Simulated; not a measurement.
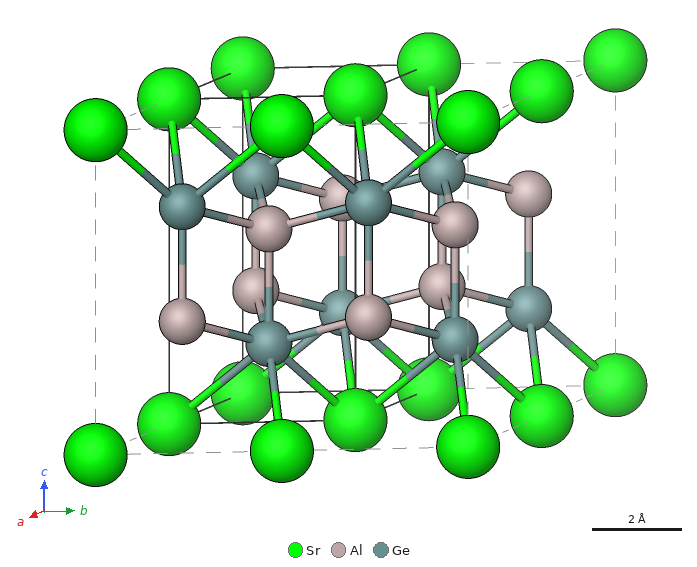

The figure gives a ball-and-stick picture of the atoms, viewed slightly off an axis. The structure is repeated 2×2×1 times; solid lines mark one conventional unit cell. Cell: a = 4.259 Å, b = 4.259 Å, c = 7.493 Å, α = 90.00°, β = 90.00°, γ = 120.00°.

Write a short crystallographic description.

- The stoichiometry is SrAl₂Ge₂.
- Its lattice is primitive hexagonal, its space group P-3m1 (No. 164).
- The structure type is CaAl₂Si₂ type.
- There are 5 atoms in the cell: 1 Sr, 2 Al, 2 Ge.
- The Sr atoms are each bonded to six Ge in a distorted octahedral arrangement at about 3.2 Å. Each Al atom is coordinated by four Ge in a tetrahedral arrangement at about 2.6 Å. The coordination shell of Ge holds four Al and three Sr (about 2.6 Å to Al, 3.2 Å to Sr).
- With all bonds counted the structure is a three-dimensional framework. Leaving out the bonds to Sr, what remains is AlGe layers parallel to (001).

Starting structure: a structure listed in the Materials Project. It was relaxed with DFT PBE, scalar-relativistic, plane waves, PAW.

Cost: the PBE cell relaxation behind this (5 atoms in its input) took 41 s on one thread of Intel Xeon 6975P-C (Granite Rapids), with a peak memory of 0.62 GiB. Command: `dft run input.yaml --threads 1 --pin off --max-ram 2560MiB --backend cpu --events-out ev --progress --plain --runs-dir out`. The host was shared, so the time is rough. The program was a development build.
